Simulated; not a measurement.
# CaF$_{2}$: what the fields show

Input

```
crystal:
  lattice:
    - [2.65616767807, 2.65616767807, 0.0]
    - [-2.65616767807, 2.65616767807, 0.0]
    - [0.0, 2.65616767807, 2.74289968388]
  atoms:
    - { symbol: Ca, position: [0.0, 0.0, 0.0] }
    - { symbol: F, position: [0.25, 0.75, 0.5] }
    - { symbol: F, position: [0.75, 0.25, 0.5] }
kpoints:
  mp_grid: { grid: [8, 8, 8] }
scf:
  occupations: { method: fixed }
hamiltonian:
  xc: pbesol
  pseudopotentials: { kind: paw }
relax:
  f_tol: 0.002
  max_steps: 80
  cell: { fix: [a, b, gamma] }
output:
  forces: true
  stress: true
  write_density: true
  write_potential: true
  elf: true
  volumetric_format: npy
```

Launched as:

```sh
dft run input.yaml --threads 1 --pin off --max-ram 3072MiB --backend cpu --events-out ev --progress --plain --runs-dir out
```

Below, planes, directions and counts refer to the conventional cell (a = 3.76 Å, b = 3.76 Å, c = 5.49 Å, α = 90.00°, β = 90.00°, γ = 90.00°).

The fields are those of the relaxed geometry.

Space group I4/mmm; changed on purpose from its base cell (in-plane strain -0.02, out-of-plane length and atoms relaxed by PAW); computed pressure about 3 GPa in this cell.

Level of theory: DFT, PBEsol, PAW with the program's default frozen-core files, scalar-relativistic; relaxation of cell and atoms.

Core electrons are frozen (PAW), and the valence fields are smoothed inside the atomic spheres.

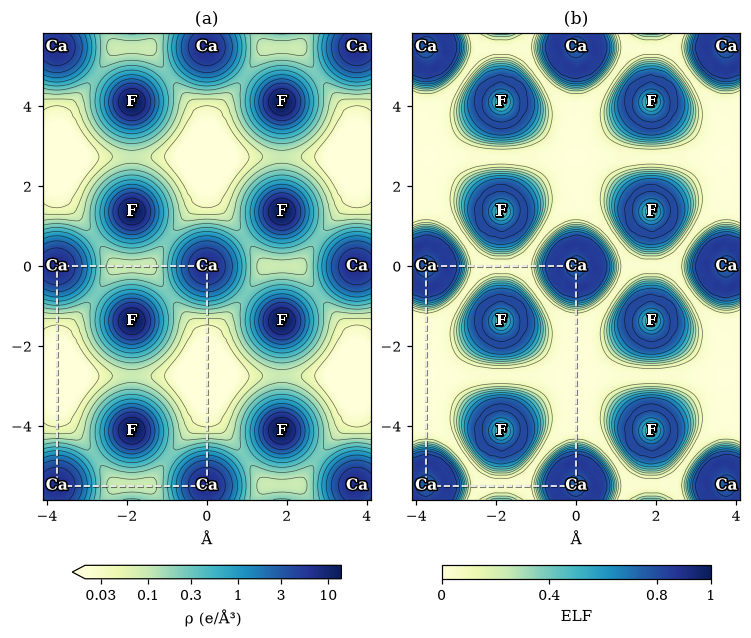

Figure 1. (a) valence pseudo-density; (b) electron localisation function on the (010) plane of the conventional cell.

### What does the map show?

- Atoms in the plane: Ca and F.
- Ca–F (2.33 Å): the density is about 0.25 e/Å³ at the midpoint; the ELF is about 0.05 at the midpoint: a closed-shell, largely ionic contact.
- Between the atoms the lowest density in this plane is 0.008 e/Å³.
- The features right at Ca lie inside the PAW spheres, where the map follows smoothed inner orbitals and isn't to be read closely.

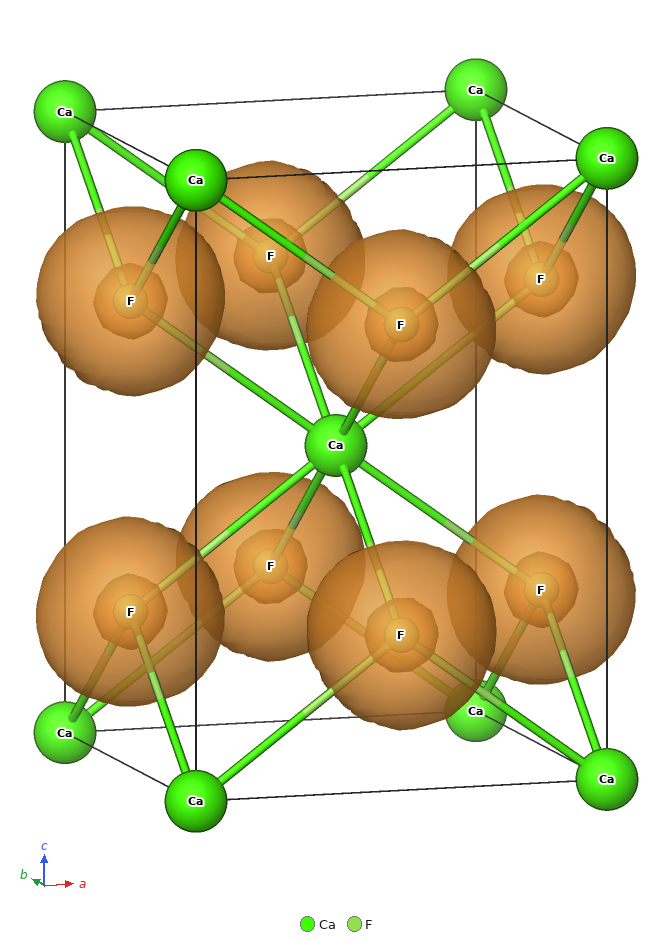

Figure 2. Isosurface of the electron localisation function at 0.7 (orange), seen slightly off an axis. Core shells and regions of very low density are left out. Sticks mark near contacts.

### Identify the bonds, lone pairs and shells in this picture.

The surface consists of four regions wrapped around F (the valence shell of each), counted in one cell of 6 atoms. Regions shared between cells count once.

### Metal or insulator at this level of theory?

It is gapped, with a Kohn–Sham gap of 7.3 eV at the computed k-points, an upper bound to the gap of this method.

The PBEsol relaxation behind this (3 atoms in its input) took 2.4 s (wall time) on one thread of Intel Xeon 6975P-C (Granite Rapids), with a peak memory of 0.38 GiB. The host was shared, and the program was a development build.
